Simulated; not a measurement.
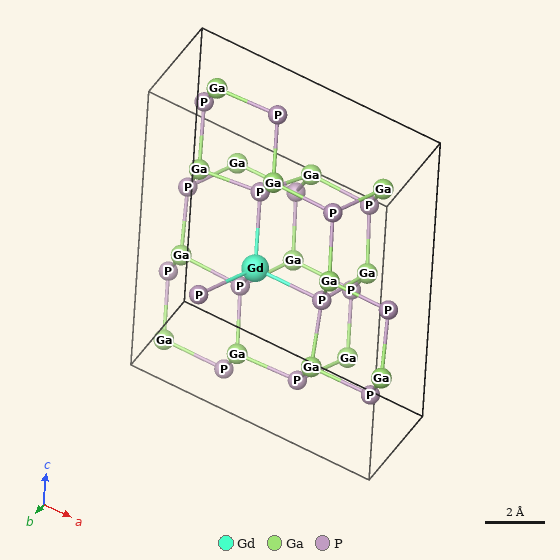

This ball-and-stick model is shown from a general direction. The lines enclose the supercell; boundary atoms appear with their images. The host is GaP, in a cell of 32 sites, and the cell is neutral.

Question: How does this supercell depart from the perfect host?

Answer: Gadolinium on a gallium site (a substitutional impurity). It is bonded to four P in a tetrahedral arrangement at about 2.6 Å.

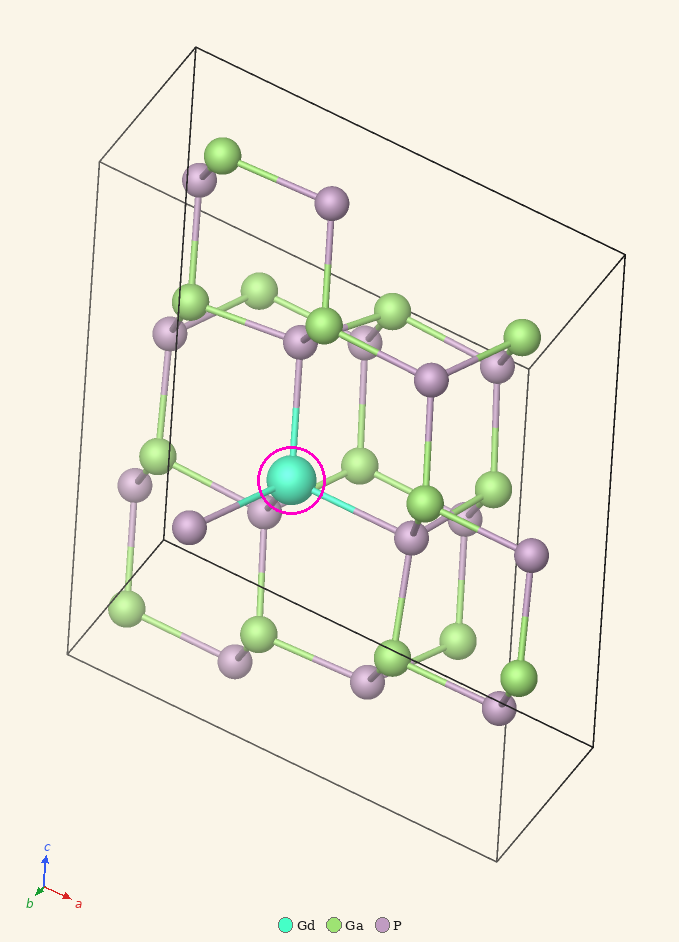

The same cell with a ring at the defect's site.

The atoms were relaxed in the host's cell with DFT PBEsol, scalar-relativistic, plane waves, PAW.

Run time: the PBEsol relaxation behind this (32 atoms in its input) took 64 s on 8 threads of Arm Neoverse V2, with a peak memory of 2.5 GiB. The machine was shared with other jobs. The program was a development build.
